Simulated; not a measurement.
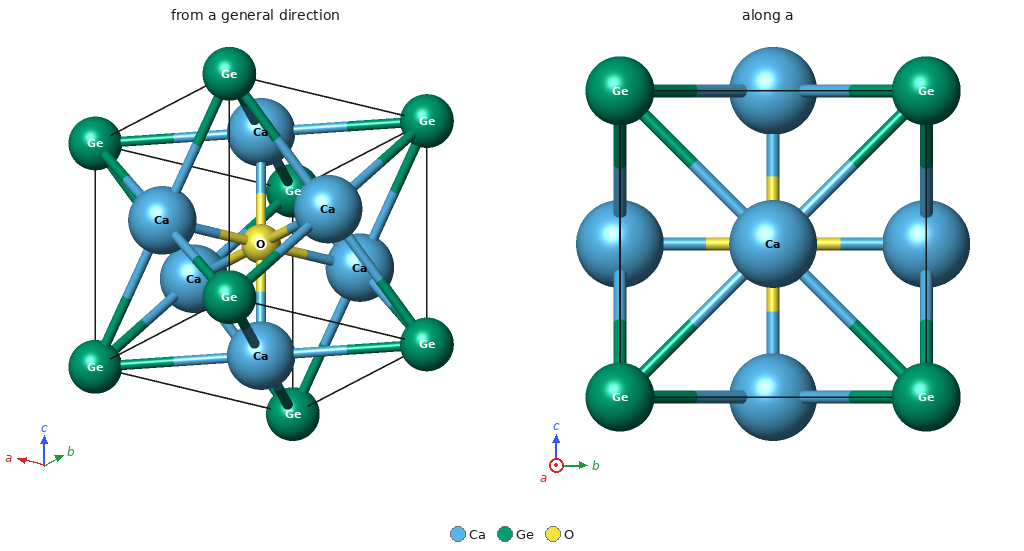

Ball-and-stick model, viewed from a general direction and along the a axis. The conventional unit cell is drawn as a box.

Contacts drawn as bonds: Ca–Ge up to 3.85 Å, Ca–O up to 2.98 Å (cut-off distances).

Find the formula by counting the atoms in the cell.

Answer. Ca₃GeO. The cell holds 3 Ca, 1 Ge, 1 O, counting shared atoms by their share.

Which Bravais lattice does it have?

Answer. Primitive cubic.

What space-group symmetry does the structure have?

Answer. Pm-3m (No. 221), with Ca on 3c, Ge on 1a and O on 1b.

Structure type?

Answer. Cubic antiperovskite.

Starting structure: a structure as deposited in the Crystallography Open Database. Earlier steps of the study may have refined or changed the cell and positions. An electronic-structure calculation with the program was run on it.

A run of the PBE single point behind this (5 atoms in its input) took 6.3 s (wall time) on one thread of Intel Xeon at 2.5 GHz (Skylake/Cascade Lake), with a peak memory of 0.37 GiB. The host was shared, and the program was a development build.
